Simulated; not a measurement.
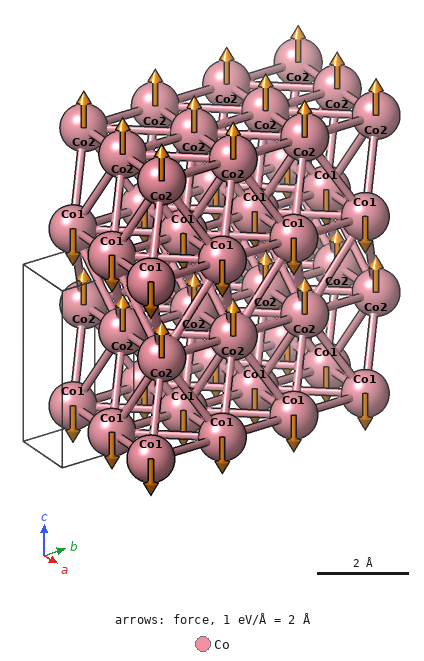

Starting geometry of solid Co (set up in P-3m1) (coarse preliminary run) with the computed forces as orange arrows. The picture is a ball-and-stick view of the cell of the calculation, repeated 3 × 4 × 2 with one cell outlined, seen slightly off an axis.

The calculation used DFT PBEsol, scalar-relativistic, plane waves, PAW. Settings: plane-wave cutoff 420 eV; k-point mesh 12 × 12 × 6; occupations gaussian; smearing width 0.1 eV; collinear spin; cell and atoms relaxed; force threshold 0.05 eV/Å; at most 80 steps.

Is this structure relaxed? If not, where do the atoms go?

Answer. It isn't relaxed: the largest force vector, on Co atoms, is 0.43 eV/Å. The atoms end up moving mostly along the starting forces (cosine between the two patterns 1.00). The energy falls by 51.9 meV per cell of the calculation in 3 accepted moves (4 points after the start). Largest force component: 0.43 eV/Å at the start, 0.0011 eV/Å at the end. The pressure goes from −8.81 to −0.17 GPa. At 1 point the geometry stayed and the basis and grid were re-selected for the new cell (energy shift of 1.0 meV per cell of the calculation at most each time). The largest moves relative to the cell, 0.039 Å, are those of Co1 and Co2. Co1 goes along −c. Cell: a = b 2.487 → 2.457 Å (−1.2 %), c 4.063 → 3.963 Å (−2.5 %). Volume −4.8 %. Among the contacts that change: Co1–Co2 2.554 → 2.437 Å, Co1–Co1 2.487 → 2.457 Å, Co1–Co2 (another image) 2.423 → 2.437 Å. The space group (tolerance 0.01 Å) goes from P-3m1 (No. 164) to P6_3/mmc (No. 194). Cost: 46 s on 1 thread of Intel(R) Xeon(R) Platinum 8259CL CPU @ 2.50GHz (Skylake/Cascade Lake), with other jobs on the host, peak memory 0.44 GiB.
